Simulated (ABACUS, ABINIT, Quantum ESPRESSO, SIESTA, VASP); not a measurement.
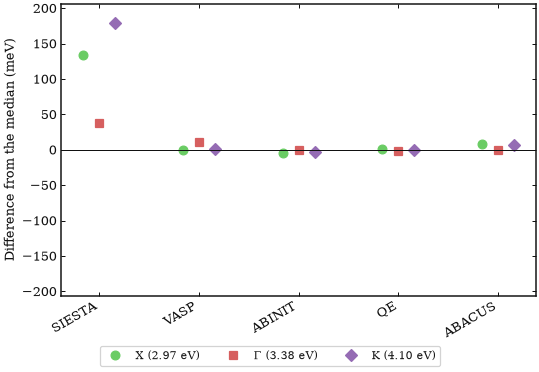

Lowest conduction level at each named k point, counted from the valence-band top at Γ, for antifluorite-type Li₂Se, space group Fm-3m, 3 atoms in the primitive cell; cubic a = 6.005 Å. Five programs ran PBE (no spin polarisation, no spin-orbit coupling) on the same cell and 8×8×8 k mesh. The plot shows each result less the median of the plane-wave runs, which the legend gives.

What spread should one expect between these programs?

The plane-wave programs (ABINIT, VASP, ABACUS and Quantum ESPRESSO) agree within 14 meV at these points; their potentials differ as well, also in the shells treated as valence. SIESTA departs by up to +180 meV (at K).

| program | kind | valence electrons | X (eV) | Γ (eV) | K (eV) |
| --- | --- | --- | --- | --- | --- |
| SIESTA | local basis | 22 | 3.107 | 3.416 | 4.283 |
| VASP | plane waves | 12 | 2.973 | 3.389 | 4.104 |
| ABINIT | plane waves | 12 | 2.969 | 3.378 | 4.100 |
| Quantum ESPRESSO | plane waves | 12 | 2.974 | 3.376 | 4.103 |
| ABACUS | plane waves | 22 | 2.982 | 3.378 | 4.110 |

Settings. PseudoDojo 0.4 standard (PBE files), Fermi-Dirac smearing of 0.05 eV (SIESTA 5.4.2). VASP PAW PBE potentials, release 64 (Se, Li_sv), 520 eV cutoff, Fermi-Dirac smearing of 0.05 eV (VASP 6.6.1). JTH PAW PBE v2.0, 408 eV cutoff, Fermi-Dirac smearing of 0.05 eV (ABINIT). SSSP 1.3 efficiency PBE, 748 eV cutoff, Fermi-Dirac smearing of 0.05 eV (Quantum ESPRESSO). PseudoDojo NC SR 0.4.1 PBE standard, 1184 eV cutoff, Fermi-Dirac smearing of 0.05 eV (ABACUS 3.10.1).

Spin-orbit coupling is left out, which matters for Se. LDA, GGA and most meta-GGA functionals understate gaps. SIESTA: the basis of atomic orbitals isn't converged, which shifts gaps and empty levels.

Wall-clock times with 3 atoms in the input: PBE single point in Quantum ESPRESSO, 22 s on one thread. The hosts were shared with other jobs, which can slow a run. The version of Quantum ESPRESSO was 7.5.
